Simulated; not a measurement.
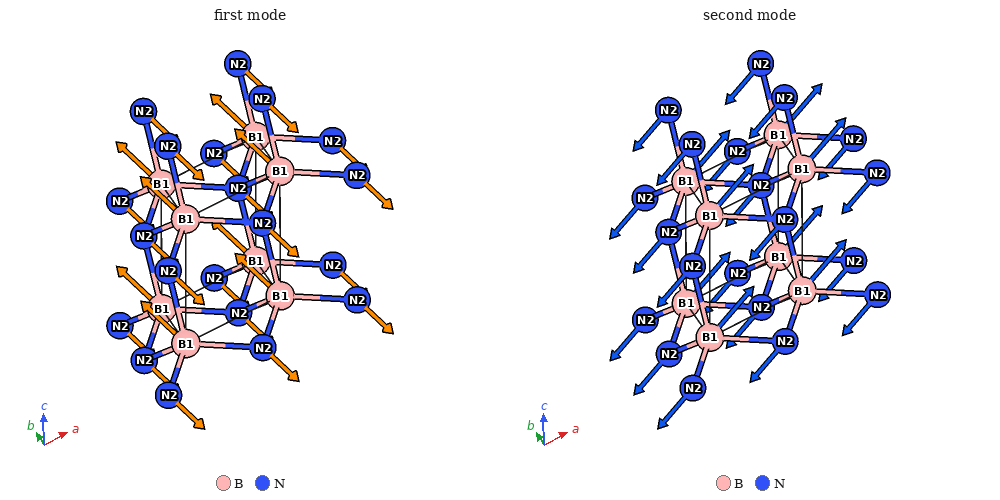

Two computed energy maps of cells of BN. The picture above is the structure of the first map; its two panels give the patterns of the first and the second mode as arrows.

Map 1

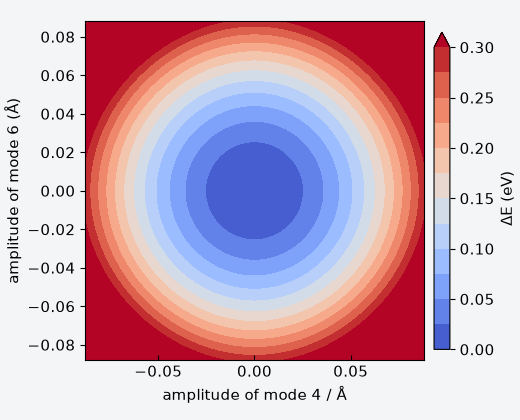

BN (F-43m, No. 216; 2 atoms in the cell). 
- The energy is mapped over two normal modes frozen in (zone-centre modes of the 2-atom cell of this scan).
- Coordinates scanned: (1) amplitude of mode 4 (1045 cm⁻¹), largest displacement; (2) amplitude of mode 6 (1045 cm⁻¹), largest displacement.
- Nothing is relaxed (the cell and all other modes fixed).
- Grid: 9 × 9 points; 15 points were computed and 66 follow by symmetry.
- Points are written as (first, second).
- Energies: eV per cell, counted from the lowest grid point.
- The calculation used DFT PBEsol, scalar-relativistic, plane waves, PAW. Settings: cutoff 520 eV, k-mesh 12×12×12, gaussian smearing 0.05 eV, no spin polarisation.

Drawn: filled contours, one colour for all values above the top of the scale. Between grid points the surface is interpolated.

Map 2

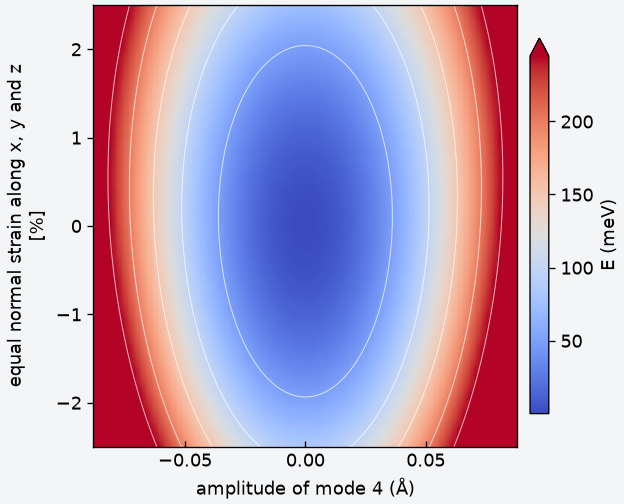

BN (F-43m, No. 216; 2 atoms in the cell). The energy is mapped over a normal mode and a strain (zone-centre modes of the 2-atom cell of this scan). First axis: amplitude of mode 4 (1045 cm⁻¹), largest displacement in the unstrained cell. Second axis: equal normal strain along x, y and z. Nothing is relaxed (the pattern is fixed in fractional coordinates). Grid: 9 × 7 points; 35 points were computed and 28 follow by symmetry. Points are written as (first, second). Energies: meV per cell, counted from the lowest grid point. This map comes from an electronic-structure code, DFT PBEsol, scalar-relativistic, plane waves, PAW. Settings: cutoff 520 eV, k-mesh 12×12×12, gaussian smearing 0.05 eV, no spin polarisation.

Drawn: a smooth colour map with a few white contour lines, one colour for all values above the top of the scale. Between grid points the surface is interpolated.

> Summarise the maps one by one.

Map 1: The lowest grid point is at (0.000 Å, 0.000 Å). No other kind of well shows on this grid. The highest grid point, (−0.088 Å, −0.088 Å), lies 0.594 eV above the lowest. The gap on the k-mesh is 4.3 eV at the lowest point and runs from 2.3 to 4.3 eV over the map.
Map 2: The lowest grid point is at (0.000 Å, 0.00 %). No other kind of well shows on this grid. The highest grid point, (−0.088 Å, −2.50 %), lies 417 meV above the lowest. The gap on the k-mesh is 4.3 eV at the lowest point and runs from 2.9 to 4.4 eV over the map.

> Maps 1, 2 start from a relaxed reference structure. Do they show a way to lower its energy?

No. In each of them the reference is the lowest point, within the accuracy of the grid, so it is stable against the distortions scanned (other distortions weren't tried).

PAW datasets: the set soft_1.

Of two timed runs behind this (inputs of 2 atoms), the shorter took 3.6 min of wall time and the longer 4 min, on one thread of Arm Neoverse N1. Launch command: `dft run input.yaml --threads 1 --pin off --max-ram 2048MiB --backend cpu --events-out ev --progress --plain --runs-dir out`. The hosts were shared, and the program was a development build.
